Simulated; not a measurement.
# SrAl2Si2: elastic constants, part 2 of 2

The task, for SrAl2Si2: tighten the relaxation for response calculations and compute the elastic constants.

DFT PBEsol, scalar-relativistic, plane waves, PAW. Earlier steps stand in the parts before.

## 3. Elastic constants, atoms relaxed

input.yaml reads:

```yaml
crystal:
  lattice:
    - [4.1768312389, 0.0, 0.0]
    - [-2.0884156194, 3.6172419602, 0.0]
    - [0.0, 0.0, 7.3196993442]
  atoms:
    - { symbol: Sr, position: [0.0, 0.0, 0.0] }
    - { symbol: Al, position: [0.6666666667, 0.3333333333, 0.3736035835] }
    - { symbol: Al, position: [0.3333333333, 0.6666666667, 0.6263964165] }
    - { symbol: Si, position: [0.6666666667, 0.3333333333, 0.7261297049] }
    - { symbol: Si, position: [0.3333333333, 0.6666666667, 0.2738702951] }
basis:
  ecutwfc: 420
kpoints:
  mp_grid: { grid: [12, 12, 6] }
hamiltonian:
  xc: pbesol
scf:
  occupations: { method: fermi_dirac, width: 0.15 }
output:
  forces: true
  stress: true
  eigenvalues: true
elastic:
  mode: relaxed_ion
  amplitude: 0.005
  stencil: two_point
```

Launch:

```bash
> dft run input.yaml --threads 2 --pin off --max-ram 5120MiB --backend cpu --events-out ev --progress --plain --runs-dir out
```

The log of the run:

```text
Warning: RAYON_NUM_THREADS=2 ignored (pool sized by the plan → 2); use --threads N
band count auto-derived: 19 (N_el = 24.0; filled up to band 12; 17 by the electrons, moments and atoms)
Engine: dft, x86_64-unknown-linux-gnu
Pseudopotentials: kind: paw
Pseudopotential: Sr, paw, valence charge 10, recommended cutoff 420 eV (normal), Sr.paw
Pseudopotential: Al, paw, valence charge 3, recommended cutoff 420 eV (normal), Al.paw
Pseudopotential: Si, paw, valence charge 4, recommended cutoff 420 eV (normal), Si.paw
Functional definition: PBEsol
  exchange = pbesol_x
  correlation = pbesol_c
Crystal: 5 atoms, lattice volume = 110.590 Å³
Basis set: ecut = 420 eV, 2095 PW (Γ), exchange–correlation on 60×60×100 points (8 copies of the dense FFT grid, shifted against one another)
Bands: 19, of which v1, the nominal top of the filled ones, is band 12 counted from 1 (11 counted from 0)
Symmetry: 12 space group operations
Space group: P-3m1 (ITA 164), of the structure as read, at distance tolerance 4.8e-5 Å
k-points: 100 of 864
Non-local potential: Sr, projectors of the file, l = 0: 3, l = 1: 2, l = 2: 2
Non-local potential: Al, projectors of the file, l = 0: 2, l = 1: 2, l = 2: 1
Non-local potential: Si, projectors of the file, l = 0: 2, l = 1: 2, l = 2: 2
PAW form: soft (Blöchl's): semilocal exchange-correlation on the pseudo side does not see the compensation charge
PAW frozen core: Sr, regenerated for the run's functional, and the local potential with it (the file was generated under x = pbe(κ = 0.804, μ = 0.2195149727645171), c = pbe(β = 0.06672455060314922))
PAW frozen core: Al, regenerated for the run's functional, and the local potential with it (the file was generated under x = pbe(κ = 0.804, μ = 0.2195149727645171), c = pbe(β = 0.06672455060314922))
PAW frozen core: Si, regenerated for the run's functional, and the local potential with it (the file was generated under x = pbe(κ = 0.804, μ = 0.2195149727645171), c = pbe(β = 0.06672455060314922))
PAW one-centre angular grid: Sr, 110 points (default); XC on 64 Gauss nodes
PAW one-centre angular grid: Al, 110 points (default); XC on 64 Gauss nodes
PAW one-centre angular grid: Si, 110 points (default); XC on 64 Gauss nodes
Initial density: superposition of atomic densities (neutral atoms: chi_scale 0, normalization atom), corrected by the library's trained network
Initial wavefunctions: pseudopotential atomic-orbital guess
Functional: x = pbesol(κ = 0.804, μ = 0.12345679012345678), c = pbesol(β = 0.046)
SCF iter   1: F=—  HF=-5785.837851 eV  |F-HF|=—  |Δ(HF+E_count)|=         —  Δρ=2.92e-3  dr2=1.52e-2  ethr=1.77e-3  ⟨swp⟩=7.9  Hψ=13453  notcnv=0
preconditioner: auto → Kerker (q_TF=auto, 2.115 Å⁻¹)  [metal: Δε(μ)=0.051 eV  Ē_g=7.061 eV  σ=0.150 eV  W_gap=0.08  n_scr=22 (ndim 8)  ℏωp=14.1 eV  f_vac=0.000  D(μ)=0.82/eV (n_scr^D=2)]
SCF iter   2: F=—  HF=-5785.836197 eV  |F-HF|=—  |Δ(HF+E_count)|=   1.65e-3  Δρ=1.81e-3  dr2=6.98e-3  ethr=6.35e-5  ⟨swp⟩=2.4  Hψ=3578  notcnv=0
SCF iter   3: F=—  HF=-5785.834717 eV  |F-HF|=—  |Δ(HF+E_count)|=   1.48e-3  Δρ=3.93e-4  dr2=3.51e-4  ethr=2.91e-5  ⟨swp⟩=2.7  Hψ=2646  notcnv=0
SCF iter   4: F=—  HF=-5785.834702 eV  |F-HF|=—  |Δ(HF+E_count)|=   1.51e-5  Δρ=1.75e-4  dr2=1.08e-4  ethr=1.46e-6  ⟨swp⟩=1.3  Hψ=2057  notcnv=0
SCF iter   5: F=—  HF=-5785.834701 eV  |F-HF|=—  |Δ(HF+E_count)|=   1.57e-6  Δρ=3.83e-5  dr2=7.87e-6  ethr=4.52e-7  ⟨swp⟩=2.1  Hψ=2264  notcnv=0
SCF iter   6: F=—  HF=-5785.834690 eV  |F-HF|=—  |Δ(HF+E_count)|=   1.09e-5  Δρ=1.04e-5  dr2=7.18e-7  ethr=3.28e-8  ⟨swp⟩=2.3  Hψ=2589  notcnv=0
SCF iter   7: F=—  HF=-5785.834688 eV  |F-HF|=—  |Δ(HF+E_count)|=   1.58e-6  Δρ=3.82e-6  dr2=1.13e-7  ethr=2.99e-9  ⟨swp⟩=1.4  Hψ=2144  notcnv=0
SCF iter   8: F=—  HF=-5785.834688 eV  |F-HF|=—  |Δ(HF+E_count)|=   1.56e-8  Δρ=1.05e-6  dr2=7.60e-9  ethr=4.72e-10  ⟨swp⟩=1.8  Hψ=2073  notcnv=0
SCF iter   9: F=—  HF=-5785.834688 eV  |F-HF|=—  |Δ(HF+E_count)|=   1.03e-9  Δρ=2.69e-7  dr2=5.25e-10  ethr=3.17e-11  ⟨swp⟩=2.1  Hψ=2338  notcnv=0
SCF iter  10: F=—  HF=-5785.834688 eV  |F-HF|=—  |Δ(HF+E_count)|=  7.00e-11  Δρ=3.72e-8  dr2=1.87e-12  ethr=2.19e-12  ⟨swp⟩=2.1  Hψ=2557  notcnv=0
SCF iter  11: F=—  HF=-5785.834688 eV  |F-HF|=—  |Δ(HF+E_count)|=  2.73e-12  Δρ=8.80e-9  dr2=1.26e-13  ethr=7.80e-15 (applied; sched 1.00e-12)  ⟨swp⟩=2.6  Hψ=3391  notcnv=0
SCF iter  12: F=-5785.834688 eV  HF=-5785.834688 eV  |F-HF|=0.00e0  |Δ(HF+E_count)|=  9.09e-13  Δρ=1.73e-9  dr2=4.75e-15  ethr=1.00e-12  ⟨swp⟩=4.8  Hψ=6212  notcnv=0
SCF 1 converged in 12 iterations: F = -5785.834688 eV  dr2 = 4.75e-15
relax step   1: F+E_penalty+E_count = -5785.83468808 eV  Δ(F+E_penalty+E_count) = +0.000e0 eV  max|allowed force component| = 2.535e-4 eV/Å  Δτ_max = 0.0000 Å  (12 SCF iters, accepted)
[... from here on, the SCF cycles and remarks between the steps are left out ...]
relax step   2: F+E_penalty+E_count = -5785.83468810 eV  Δ(F+E_penalty+E_count) = -1.529e-8 eV  max|allowed force component| = 8.694e-5 eV/Å  Δτ_max = 0.0000 Å  (8 SCF iters, accepted)
relax step   3: F+E_penalty+E_count = -5785.83468810 eV  Δ(F+E_penalty+E_count) = -1.145e-9 eV  max|allowed force component| = 2.959e-5 eV/Å  Δτ_max = 0.0000 Å  (7 SCF iters, accepted)
relax step   1: F+E_penalty+E_count = -5785.83346372 eV  Δ(F+E_penalty+E_count) = +0.000e0 eV  max|allowed force component| = 2.591e-2 eV/Å  Δτ_max = 0.0000 Å  (10 SCF iters, accepted)
relax step   2: F+E_penalty+E_count = -5785.83358997 eV  Δ(F+E_penalty+E_count) = -1.263e-4 eV  max|allowed force component| = 1.554e-3 eV/Å  Δτ_max = 0.0044 Å  (8 SCF iters, accepted)
relax step   3: F+E_penalty+E_count = -5785.83359085 eV  Δ(F+E_penalty+E_count) = -8.843e-7 eV  max|allowed force component| = 2.937e-4 eV/Å  Δτ_max = 0.0004 Å  (8 SCF iters, accepted)
relax step   4: F+E_penalty+E_count = -5785.83359088 eV  Δ(F+E_penalty+E_count) = -2.900e-8 eV  max|allowed force component| = 1.044e-5 eV/Å  Δτ_max = 0.0001 Å  (7 SCF iters, accepted)
relax step   1: F+E_penalty+E_count = -5785.83349540 eV  Δ(F+E_penalty+E_count) = +0.000e0 eV  max|allowed force component| = 2.454e-2 eV/Å  Δτ_max = 0.0000 Å  (10 SCF iters, accepted)
relax step   2: F+E_penalty+E_count = -5785.83361195 eV  Δ(F+E_penalty+E_count) = -1.166e-4 eV  max|allowed force component| = 1.087e-3 eV/Å  Δτ_max = 0.0045 Å  (8 SCF iters, accepted)
relax step   3: F+E_penalty+E_count = -5785.83361219 eV  Δ(F+E_penalty+E_count) = -2.362e-7 eV  max|allowed force component| = 4.209e-5 eV/Å  Δτ_max = 0.0001 Å  (7 SCF iters, accepted)
relax step   1: F+E_penalty+E_count = -5785.83351824 eV  Δ(F+E_penalty+E_count) = +0.000e0 eV  max|allowed force component| = 4.254e-2 eV/Å  Δτ_max = 0.0000 Å  (10 SCF iters, accepted)
relax step   2: F+E_penalty+E_count = -5785.83380328 eV  Δ(F+E_penalty+E_count) = -2.850e-4 eV  max|allowed force component| = 4.446e-3 eV/Å  Δτ_max = 0.0044 Å  (9 SCF iters, accepted)
relax step   3: F+E_penalty+E_count = -5785.83380547 eV  Δ(F+E_penalty+E_count) = -2.190e-6 eV  max|allowed force component| = 5.365e-5 eV/Å  Δτ_max = 0.0005 Å  (8 SCF iters, accepted)
relax step   4: F+E_penalty+E_count = -5785.83380547 eV  Δ(F+E_penalty+E_count) = -4.729e-10 eV  max|allowed force component| = 3.467e-8 eV/Å  Δτ_max = 0.0000 Å  (6 SCF iters, accepted)
relax step   1: F+E_penalty+E_count = -5785.83353957 eV  Δ(F+E_penalty+E_count) = +0.000e0 eV  max|allowed force component| = 4.048e-2 eV/Å  Δτ_max = 0.0000 Å  (11 SCF iters, accepted)
relax step   2: F+E_penalty+E_count = -5785.83380768 eV  Δ(F+E_penalty+E_count) = -2.681e-4 eV  max|allowed force component| = 1.734e-3 eV/Å  Δτ_max = 0.0038 Å  (9 SCF iters, accepted)
relax step   3: F+E_penalty+E_count = -5785.83380833 eV  Δ(F+E_penalty+E_count) = -6.579e-7 eV  max|allowed force component| = 2.210e-5 eV/Å  Δτ_max = 0.0003 Å  (8 SCF iters, accepted)
relax step   1: F+E_penalty+E_count = -5785.83430919 eV  Δ(F+E_penalty+E_count) = +0.000e0 eV  max|allowed force component| = 1.759e-2 eV/Å  Δτ_max = 0.0000 Å  (10 SCF iters, accepted)
relax step   2: F+E_penalty+E_count = -5785.83437329 eV  Δ(F+E_penalty+E_count) = -6.411e-5 eV  max|allowed force component| = 1.799e-3 eV/Å  Δτ_max = 0.0042 Å  (8 SCF iters, accepted)
relax step   3: F+E_penalty+E_count = -5785.83437588 eV  Δ(F+E_penalty+E_count) = -2.585e-6 eV  max|allowed force component| = 3.055e-4 eV/Å  Δτ_max = 0.0010 Å  (8 SCF iters, accepted)
relax step   4: F+E_penalty+E_count = -5785.83437590 eV  Δ(F+E_penalty+E_count) = -1.708e-8 eV  max|allowed force component| = 4.971e-6 eV/Å  Δτ_max = 0.0001 Å  (8 SCF iters, accepted)
relax step   1: F+E_penalty+E_count = -5785.83431142 eV  Δ(F+E_penalty+E_count) = +0.000e0 eV  max|allowed force component| = 1.728e-2 eV/Å  Δτ_max = 0.0000 Å  (10 SCF iters, accepted)
relax step   2: F+E_penalty+E_count = -5785.83437347 eV  Δ(F+E_penalty+E_count) = -6.205e-5 eV  max|allowed force component| = 6.163e-4 eV/Å  Δτ_max = 0.0050 Å  (8 SCF iters, accepted)
relax step   3: F+E_penalty+E_count = -5785.83437359 eV  Δ(F+E_penalty+E_count) = -1.136e-7 eV  max|allowed force component| = 2.016e-4 eV/Å  Δτ_max = 0.0002 Å  (7 SCF iters, accepted)
relax step   4: F+E_penalty+E_count = -5785.83437359 eV  Δ(F+E_penalty+E_count) = -4.434e-9 eV  max|allowed force component| = 6.116e-5 eV/Å  Δτ_max = 0.0000 Å  (6 SCF iters, accepted)
relax step   5: F+E_penalty+E_count = -5785.83437359 eV  Δ(F+E_penalty+E_count) = -4.766e-10 eV  max|allowed force component| = 4.222e-7 eV/Å  Δτ_max = 0.0000 Å  (8 SCF iters, accepted)
iter 1 solved again at ethr=9.93e-12 eV; its pass at ethr=3.10e-3 eV (dr2=2.38e-9 eV) is discarded
SCF iter   1: F=—  HF=-5785.834384 eV  |F-HF|=—  |Δ(HF+E_count)|=         —  Δρ=1.72e-6  dr2=3.04e-9  ethr=9.93e-12  ⟨swp⟩=2.1  Hψ=28119  notcnv=0
SCF iter   2: F=—  HF=-5785.834374 eV  |F-HF|=—  |Δ(HF+E_count)|=   1.05e-5  Δρ=7.05e-7  dr2=4.91e-10  ethr=9.93e-12  ⟨swp⟩=3.0  Hψ=9170  notcnv=0
SCF iter   3: F=—  HF=-5785.834374 eV  |F-HF|=—  |Δ(HF+E_count)|=  7.28e-12  Δρ=4.95e-7  dr2=2.43e-10  ethr=2.04e-12  ⟨swp⟩=1.0  Hψ=4598  notcnv=0
SCF iter   4: F=—  HF=-5785.834374 eV  |F-HF|=—  |Δ(HF+E_count)|=  6.37e-12  Δρ=2.78e-7  dr2=7.88e-11  ethr=1.01e-12  ⟨swp⟩=1.0  Hψ=4598  notcnv=0
SCF iter   5: F=—  HF=-5785.834374 eV  |F-HF|=—  |Δ(HF+E_count)|=  2.73e-12  Δρ=2.27e-7  dr2=5.31e-11  ethr=3.28e-13 (applied; sched 1.00e-12)  ⟨swp⟩=1.0  Hψ=4598  notcnv=0
SCF iter   6: F=—  HF=-5785.834374 eV  |F-HF|=—  |Δ(HF+E_count)|=  9.09e-13  Δρ=2.03e-7  dr2=4.23e-11  ethr=2.21e-13 (applied; sched 1.00e-12)  ⟨swp⟩=1.0  Hψ=4598  notcnv=0
SCF iter   7: F=—  HF=-5785.834374 eV  |F-HF|=—  |Δ(HF+E_count)|=  4.55e-12  Δρ=7.42e-8  dr2=5.50e-12  ethr=1.76e-13 (applied; sched 1.00e-12)  ⟨swp⟩=1.0  Hψ=4599  notcnv=0
SCF iter   8: F=—  HF=-5785.834374 eV  |F-HF|=—  |Δ(HF+E_count)|=  9.09e-13  Δρ=1.77e-8  dr2=3.14e-13  ethr=2.29e-14 (applied; sched 1.00e-12)  ⟨swp⟩=1.0  Hψ=4599  notcnv=0
SCF iter   9: F=—  HF=-5785.834374 eV  |F-HF|=—  |Δ(HF+E_count)|=    0.00e0  Δρ=1.08e-8  dr2=1.14e-13  ethr=1.00e-12  ⟨swp⟩=4.0  Hψ=13023  notcnv=0
SCF iter  10: F=-5785.834374 eV  HF=-5785.834374 eV  |F-HF|=0.00e0  |Δ(HF+E_count)|=  9.09e-13  Δρ=1.07e-9  dr2=1.14e-15  ethr=1.00e-12  ⟨swp⟩=4.0  Hψ=12149  notcnv=0
SCF 33 converged in 10 iterations: F = -5785.834374 eV  dr2 = 1.14e-15
SCF converged after 10 iterations
Free energy (F): -5785.834688 eV
Harris-Foulkes:  -5785.834688 eV  (|F-HF|=1.82e-12)
Internal energy: -5785.771628 eV  (E = F + TS)
E sigma→0 (E₀):  -5785.803158 eV
Entropy (-TS):   -0.063060 eV (-12.612 meV/atom)
Fermi energy:    6.985281 eV
--- Per-component energies (eV) ---
  E_band       = -71.047063
  E_kinetic    = 371.103129
  E_local      = -774.774652  (includes V_loc(G=0)·N_el)
  E_nonlocal   = 276.444220
  E_hartree    = 211.541252
  E_xc         = -359.596625
  E_vxc        = -313.259567  (∫ρ·V_xc dr)
  E_paw        = -4551.751404  (= ΣΔE_a)
  E_vpaw       = -53.642701  (= ΣTr[D̂ρ^β])
  E_aug_tail   = 0.000008  (compensation charges beyond the density's cutoff)
  E_ewald      = -958.973302
  E_core_change = 0.235747  (= ΣΔE_core)
  E_smearing   = -0.063060  (= −TS)
  E_closure    = 0.000000  (closes the sum)
  Σ components = -5785.834688   (vs F -5785.834688, Δ=0.00e0)
--- Forces (eV/Å), atoms counted from 1 ---
  atom   1  Sr     0.00000000     0.00000000     0.00000000
  atom   2  Al     0.00000000     0.00000000    -0.00002107
  atom   3  Al    -0.00000000    -0.00000000     0.00002107
  atom   4  Si     0.00000000     0.00000000     0.00002956
  atom   5  Si    -0.00000000    -0.00000000    -0.00002956
  max |Σ_I F_I| component: 9.25e-18 eV/Å
--- Stress (GPa, compression-positive) ---
        0.000246      -0.000000      -0.000000
        0.000000       0.000246      -0.000000
       -0.000000      -0.000000      -0.001200
  P = ⅓ Tr σ = -0.0002 GPa (-0.002 kbar)
--- Band table (eV; the first three rows and the last of 100) ---
  k-point 0: bands = ["-27.9887", "-10.1798", "-9.9882", "-9.9882", "-3.3771", "-1.1000", "2.1467", "5.6752", "5.6752", "6.8833", "7.2654", "7.2654", "7.8876", "8.1647", "9.2588", "9.2588", "9.6483", "9.6483", "9.8864"]
  k-point 1: bands = ["-27.9887", "-10.1805", "-9.9882", "-9.9882", "-3.3269", "-1.2524", "2.4218", "5.7205", "5.7205", "6.4277", "7.1032", "7.1032", "7.4422", "8.8501", "9.2075", "9.2075", "9.7127", "9.7127", "10.0657"]
  k-point 2: bands = ["-27.9887", "-10.1819", "-9.9882", "-9.9882", "-3.2100", "-1.5435", "3.0812", "5.4459", "5.8359", "5.8359", "6.8030", "6.8030", "7.3782", "8.9946", "8.9946", "9.1323", "10.3069", "10.3069", "10.6555"]
  k-point 99: bands = ["-27.9716", "-10.1650", "-10.1650", "-10.1034", "-0.8744", "-0.8744", "1.9465", "1.9465", "2.9828", "4.1499", "5.2309", "5.2309", "8.4572", "8.4572", "10.1973", "11.3012", "11.8175", "11.8175", "11.9711"]
--- Elastic constants: 3 strain directions × 2 members + reference (group order 12) ---
  dense FFT box of the reference and of every strained cell: 30×30×50
  strains applied: 11, 33, 23; error gains: componentwise 1.00 (the most a stress slope's error grows in a printed constant), spectral 1.41 (1 for all six strains in a standard setting)
  reference relaxed by the batch: 3 steps; max|allowed force component| 2.54e-4 eV/Å at the deck's positions, 2.96e-5 at the last accepted step, 2.96e-5 by the solve of record
  largest displacement 5.2e-5 Å; the constants are those of the deck's cell at these positions:
  atoms:
    - { symbol: Sr, position: [1.6954150782085785e-35, -1.220153228448134e-35, 0.0] }
    - { symbol: Al, position: [0.6666666666666666, 0.3333333333333333, 0.3736106667647365] }
    - { symbol: Al, position: [0.33333333333333326, 0.6666666666666666, 0.6263893332352632] }
    - { symbol: Si, position: [0.6666666666666666, 0.3333333333333333, 0.7261329243708393] }
    - { symbol: Si, position: [0.33333333333333326, 0.6666666666666666, 0.2738670756291605] }
  C = ∂σ_k/∂η_j (tension-positive GPa; Voigt order 11 22 33 23 13 12):
       125.909     41.660     31.280    -10.184     -0.000      0.000
        41.660    125.909     31.280     10.184      0.000     -0.000
        31.279     31.279    102.094     -0.000     -0.000     -0.000
       -10.194     10.194      0.000     36.295      0.000      0.000
        -0.000      0.000      0.000      0.000     36.295    -10.194
         0.000     -0.000      0.000      0.000    -10.184     42.124
  reference stress σ⁰ (GPa):     -0.000     -0.000      0.001      0.000      0.000      0.000
  C* (energy form; C + prestress term) asymmetry max|C*_kj − C*_jk| = 9.489e-3 GPa — a small one proves nothing (zero by symmetry where the batch's group is 432, −43m or m−3m); a large one is finite-difference/SCF noise where every solve meets its electron count
  moduli (Voigt/Reuss/Hill, GPa): K = 62.48/61.43/61.96   G = 39.59/37.09/38.34   E = 95.35   ν = 0.243
  mechanically stable: yes (min eigenvalue of sym C = 28.61 GPa)
  strain η (Voigt 11):  stress-route row diagonal C_11 = 125.91 GPa, energy-path curvature d²(F+E_count+ΔE)/dδ²/Ω₀ = 125.92 GPa
         δ    σ_11 (GPa)             F (eV)   n_scf  n_hpsi   n_pw
    -5.000e-3      -0.6387       -5785.8335909       9   83028   2171   relax 4 steps, max|allowed force component| 1.04e-5 eV/Å
     5.000e-3       0.6204       -5785.8336122      10   87325   2195   relax 3 steps, max|allowed force component| 4.21e-5 eV/Å
  strain η (Voigt 33):  stress-route row diagonal C_33 = 102.09 GPa, energy-path curvature d²(F+E_count+ΔE)/dδ²/Ω₀ = 102.10 GPa
         δ    σ_33 (GPa)             F (eV)   n_scf  n_hpsi   n_pw
    -5.000e-3      -0.5134       -5785.8338055      10   38578   2169   relax 4 steps, max|allowed force component| 3.47e-8 eV/Å
     5.000e-3       0.5075       -5785.8338083      10   36078   2199   relax 3 steps, max|allowed force component| 2.21e-5 eV/Å
  strain η (Voigt 23):  stress-route row diagonal C_44 = 36.29 GPa, energy-path curvature d²(F+E_count+ΔE)/dδ²/Ω₀ = 36.30 GPa
         δ    σ_23 (GPa)             F (eV)   n_scf  n_hpsi   n_pw
    -5.000e-3      -0.1804       -5785.8343759       9   82665   2179   relax 4 steps, max|allowed force component| 4.97e-6 eV/Å
     5.000e-3       0.1826       -5785.8343736      10   94733   2179   relax 5 steps, max|allowed force component| 4.22e-7 eV/Å
```

It took 13 min on 2 threads of AMD EPYC (Zen 3), shared host; peak memory 0.78 GiB.

What follows for a polycrystal (Hill averages; density 2.969 g/cm³):

| quantity | value |
| --- | --- |
| bulk modulus B | 62.0 GPa |
| shear modulus G | 38.3 GPa |
| B/G | 1.62 |
| universal anisotropy index | 0.35 |
| sound speeds v_l, v_t | 6171, 3593 m/s |
| Debye temperature Θ | 423 K |

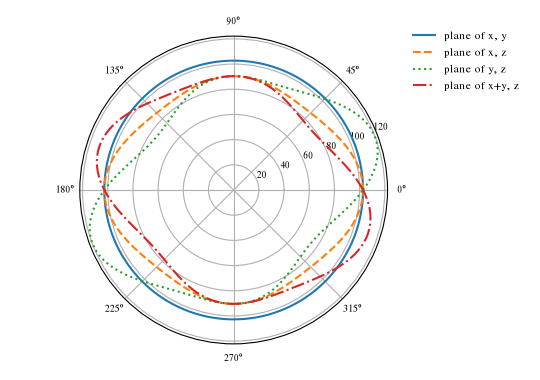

Young's modulus (GPa, as the radius) by direction in planes through the Cartesian axes; the angle runs from the first direction named to the second, and planes that repeat another are left out.

## 4. Results

The summary covers parts 1 to 2.

| quantity | value |
| --- | --- |
| C11, C12, C44 (relaxed-ion) | 126, 42, 36 GPa |
| C33, C13, C66 (relaxed-ion) | 102, 31, 42 GPa |
| B, G, E (Hill) (relaxed-ion) | 62, 38, 95 GPa |
| Poisson ratio (relaxed-ion) | 0.24 |
| Debye temperature | 423 K |

In words: It is stable against strain: the least eigenvalue of C is 29 GPa. B/G = 1.62 lies under 1.75, which by Pugh's rule of thumb suggests brittle behaviour; Young's modulus ranges from about 74 to 120 GPa with direction. A measured lattice constant a of SrAl2Si2 is 4.19 Å (powder; “Large nonsaturating magnetoresistance, weak anti-localization and non-trivial topological states in SrAl2Si2”, 2022, arxiv:2208.02060); the calculated 4.177 Å misses it by -0.3 %. That is the cell relaxed with PBEsol. Against the measured lattice constant c of SrAl2Si2, 7.429 Å (powder; “Large nonsaturating magnetoresistance, weak anti-localization and non-trivial topological states in SrAl2Si2”, 2022, arxiv:2208.02060), the calculated 7.320 Å is off by -1.5 %. The calculation is for a static lattice.
